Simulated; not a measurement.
System: WS₂, space group P-6m2 (No. 187).

Structure:
```yaml
crystal:
  lattice:
    - [3.18110, 0.00000, 0.00000]
    - [-1.59055, 2.75491, 0.00000]
    - [0.00000, 0.00000, 33.90148]
  atoms:
    - { symbol: W, position: [0.33333, 0.66667, 0.00000] }
    - { symbol: W, position: [0.33333, 0.66667, 0.50000] }
    - { symbol: S, position: [0.66667, 0.33333, 0.45401] }
    - { symbol: S, position: [0.66667, 0.33333, 0.95401] }
    - { symbol: S, position: [0.66667, 0.33333, 0.04599] }
    - { symbol: S, position: [0.66667, 0.33333, 0.54599] }
```

Displacement pattern for amplitude 1 (x, y, z for each atom, in the order of the cell):
| atom | x | y | z |
| --- | --- | --- | --- |
| W1 | 0.00 | 0.00 | 0.00 |
| W2 | 0.00 | 0.00 | 0.00 |
| S3 | −0.71 | −0.71 | 0.00 |
| S4 | 0.00 | 0.00 | 0.00 |
| S5 | 0.00 | 0.00 | 0.00 |
| S6 | 0.71 | 0.71 | 0.00 |

Computed with an electronic-structure code: a normal mode of the cell frozen into a crystal at growing amplitude, by plane-wave density functional theory with PAW datasets, free energies less that of the undisturbed cell; scalar-relativistic. Level: r2SCAN, no spin polarisation.

```tsv
setting	value
wave cutoff	500 eV
k mesh	12×12×1
occupations	Gaussian
smearing width	0.05 eV
k shift	(0, 0, 0) (mesh steps)
start	relaxed
```

The points at mode amplitude −0.15, −0.05, 0.1 and 0.2 follow from computed ones by symmetry.

Describe the result: the energy change against mode amplitude. The mode amplitude takes the values −0.200, −0.150, −0.100, −0.050, 0.000, 0.025, 0.050, 0.075, 0.100, 0.125, 0.150, 0.175, 0.200 Å.

The energy rises on both sides of the starting structure, which is therefore a minimum along this path. The energy change is 409.3 meV/cell at mode amplitude −0.200 Å and 409.3 meV/cell at 0.200 Å; the lowest computed point is at mode amplitude 0.000 Å (0.0 meV/cell), in a single well. The harmonic force constant k (E = k x²/2 near the start) is 20.5 eV/Å². The phonon wavenumber is 295 cm⁻¹.

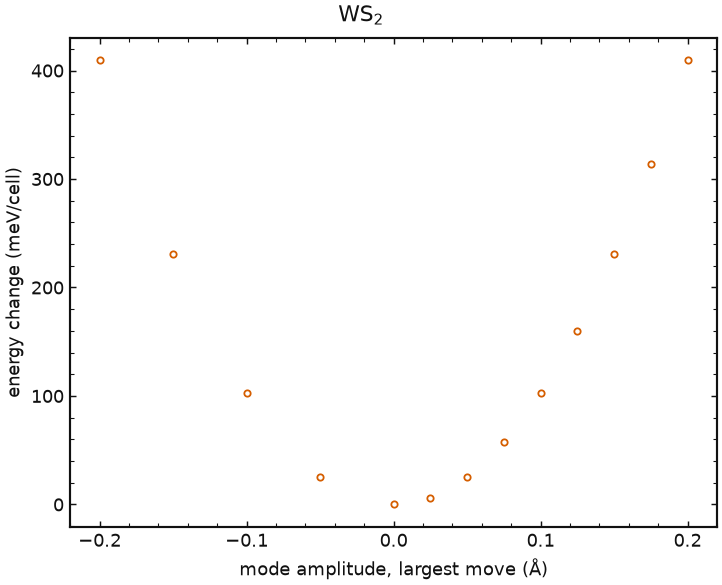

Run times: 9 of the runs behind this (r2SCAN single point; inputs of 6 atoms) took 11 to 37 s of wall time each (median 34 s), on 2 threads of Intel Xeon 6975P-C (Granite Rapids). Launch command: `dft run input.yaml --threads 2 --pin off --max-ram 5120MiB --backend cpu --events-out ev --progress --plain --runs-dir out`. The hosts were shared with other jobs. The program was a development build.
